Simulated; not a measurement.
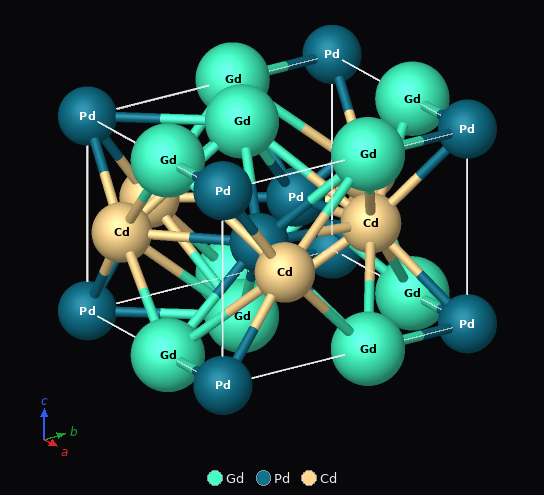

Structure drawing (ball-and-stick), viewed slightly off an axis. Atoms at the boundary of the conventional unit cell (the box) are drawn once for each face, edge or corner they touch. Cell: a = 7.56 Å, b = 7.56 Å, c = 3.91 Å, α = 90.00°, β = 90.00°, γ = 120.00°.

Where the cell comes from: a structure as deposited in the Crystallography Open Database, scaled to 99.2 % of the listed volume. No relaxation was applied. A calculation with the program used it as input.

### Characterise what is shown.

The structure is one of GdCdPd. Space group: P-62m (No. 189). Lattice: primitive hexagonal. Counting shared atoms by their share gives 3 Gd, 3 Cd, 3 Pd, or 9 atoms. Each Gd atom is coordinated by six Cd and five Pd (about 3.2 to 3.3 Å to Cd, 3.0 to 3.1 Å to Pd). Pd takes two kinds of site: 1a with six Cd and three Gd (about 2.7 Å to Cd, 3.1 Å to Gd); 2d with six Gd and three Cd (about 3.0 Å to Gd, 2.9 Å to Cd). The bonds build a three-dimensional framework.

Run with DFT, PAW plane waves, PBE and these settings: E_cut = 420 eV, k-point mesh 4×4×6, Fermi-Dirac smearing of 0.011 eV, collinear spins.

### Which atoms carry magnetic moments in this run, and how do they order?

The state reached is ferrimagnetic. Sizes: Gd 7.0 μB; net moment 7.2 μB in the run's cell of 9 atoms.

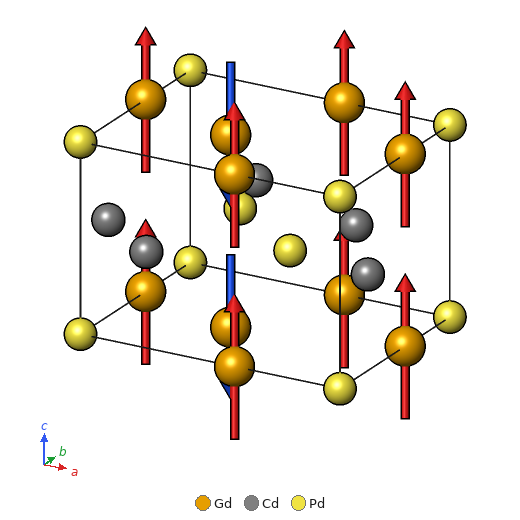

Site moments above 0.25 μB as arrows, small induced ones on non-metal atoms left out (red along the largest or up, blue against, purple across). The run's cell of 9 atoms is drawn.

### What is the band gap, if any?

No gap: in this calculation bands cross the Fermi level.

### What net charge does each kind of atom have (Bader)?

Gd +1.41 e; Cd -0.24 e; Pd -1.31 to -0.91 e.

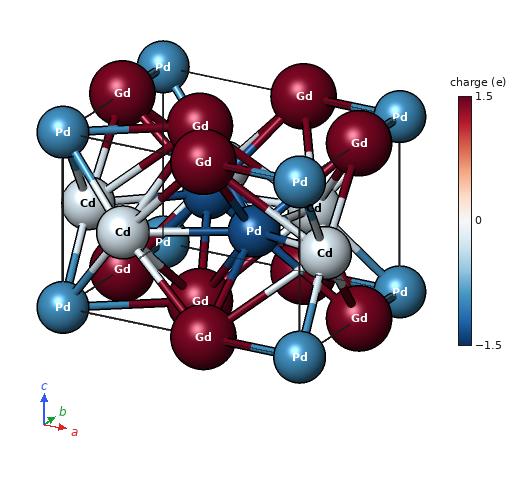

The atoms coloured by those charges. The run's cell of 9 atoms is drawn.

### Is this an equilibrium geometry for the method given?

No. The largest force is 0.12 eV/Å, on Cd. The pressure is 3.9 GPa, so the cell would expand.

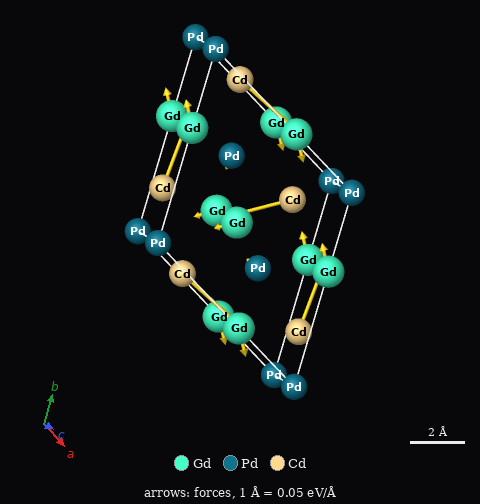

The forces as arrows. The run's cell of 9 atoms is drawn.

Time and hardware: the run behind this (9 atoms in its input) took 46 s of wall time on 2 threads (processor not recorded). The program was a development build.
